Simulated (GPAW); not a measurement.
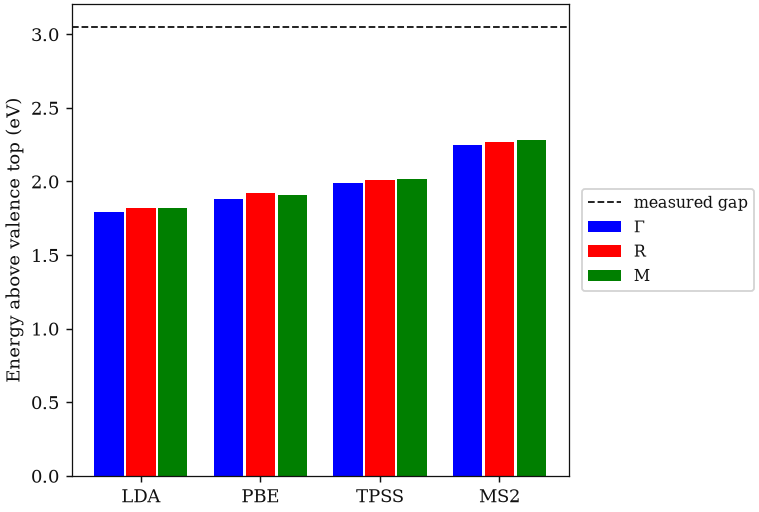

Lowest conduction level at each named k point, counted from the valence-band top at Γ, by several methods on one cell of rutile TiO2, space group P4_2/mnm (No. 136), 6 atoms in the cell; a = 4.600 Å, c = 2.959 Å (tetragonal axes). All runs are without spin-orbit coupling and carry no moments. The dashed line is the measured gap, 3.05 eV (arXiv:2112.05953).

### How far does each method lie from the measured gap?

The misses are −1.26 eV for LDA, −1.17 eV for PBE, −1.06 eV for TPSS and −0.80 eV for MS2. MS2 is closest on these settings. The measured value also holds zero-point and thermal shifts, which these runs lack.

### Does MS2 shift these levels rigidly from PBE?

The shifts are +0.37 eV at Γ, +0.35 eV at R and +0.37 eV at M, and at points that aren't plotted +0.36 eV (Z), +0.37 eV (X) and +0.35 eV (A): over the named points that both runs hold, a spread of 0.02 eV on a mean of 0.36 eV, so one shift describes them well.

### How do the methods rank at Γ?

From low to high: LDA 1.79, PBE 1.88, TPSS 1.99, MS2 2.25 eV.

```
method  program  Γ (eV)  R (eV)  M (eV)
   LDA     GPAW    1.79    1.82    1.82
   PBE     GPAW    1.88    1.92    1.91
  TPSS     GPAW    1.99    2.01    2.02
   MS2     GPAW    2.25    2.27    2.28
```

Settings. LDA: the program's PAW data sets (release 1.2.1) made for this functional, 4×4×6 k mesh, 800 eV cutoff, Fermi-Dirac smearing of 0.05 eV (GPAW 26.7.0). PBE: GPAW PAW data sets (gpaw-data 1.2.1), 4×4×6 k mesh, Fermi-Dirac smearing of 0.05 eV (GPAW 26.7.0). TPSS: GPAW PAW data sets (gpaw-data 1.2.1), 4×4×6 k mesh, 800 eV cutoff, Fermi-Dirac smearing of 0.05 eV (GPAW). MS2: GPAW PAW data sets (gpaw-data 1.2.1), 4×4×6 k mesh, 800 eV cutoff, Fermi-Dirac smearing of 0.05 eV (GPAW).

These are four of the 11 methods that were run on this cell. The k mesh is coarse. LDA, GGA and most meta-GGA functionals understate gaps. The cell is a database's computed one. TPSS and MS2: the PAW data sets were made with another functional.

Wall times with 6 atoms in the input, where recorded: LDA band structure, 74 s; MS2 band structure, 4.8 min; TPSS band structure, 8.3 min; PBE band structure, 18 min. They ran on one thread of various Arm Neoverse and Intel Xeon processors. This isn't a like-for-like benchmark. The hosts were shared with other jobs, which can slow a run.
